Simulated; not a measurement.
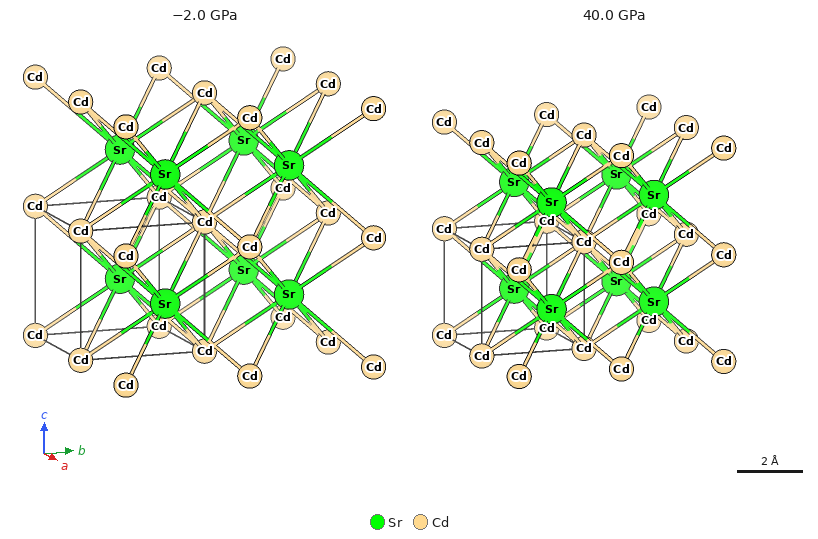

Solid SrCd (set up in Pm-3m), relaxed (cell and atoms) at several target pressures. The picture shows the first and the last member. The picture is a ball-and-stick view of the cell of the calculation, repeated 2 × 2 × 2 with one cell outlined, seen slightly off an axis.

Computed with an electronic-structure code: DFT PBEsol, scalar-relativistic, plane waves, PAW. (plane-wave cutoff 420 eV; k-point mesh 10 × 10 × 10 at −2.0 to 5.0, 12 × 12 × 12 at 10.0 to 40.0 GPa; occupations gaussian; smearing width 0.1 eV; no spin polarisation; cell and atoms relaxed; force threshold 0.008 eV/Å)

| pressure (GPa) | volume (Å³/atom) | a (Å) |
| --- | --- | --- |
| −2.0 | 34.264 | 4.092 |
| 0.0 | 31.518 | 3.980 |
| 2.0 | 29.566 | 3.896 |
| 5.0 | 27.583 | 3.807 |
| 10.0 | 25.215 | 3.695 |
| 20.0 | ? | ? |
| 40.0 | 19.306 | 3.380 |

Question: Estimate the missing row from the others, and compare with the calculation.

Answer: Murnaghan's form V = V₀(1 + B′P/B₀)^(−1/B′), with V₀ = 31.518 Å³ from the row at zero pressure, fits the other rows with B₀ = 28.3 GPa and B′ = 3.78 (largest miss 0.054 Å³). At 20.0 GPa it gives 31.518 × (1 + 3.78 × 20.0/28.3)^(−1/3.78) = 22.343 Å³ per atom. The calculation gives 22.409 Å³/atom (a = 3.552 Å). The estimate is 0.066 Å³/atom too low. From the first member to the last: Sr–Sr 4.092 → 3.380 Å, Cd–Sr 3.544 → 2.927 Å.

The whole series:

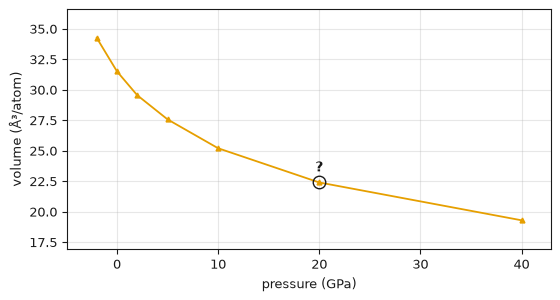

Run times: 7 of the runs behind this (inputs of 2 atoms) took 18 to 39 s of wall time each (median 30 s), on one thread of Arm Neoverse V1 (where recorded). Of these: PBEsol cell relaxation, 18 s. Launch command of the longest: `dft run input.yaml --threads 1 --pin off --max-ram 1331MiB --backend cpu --events-out ev --progress --plain --runs-dir out`. Some hosts were shared, and the program was a development build.
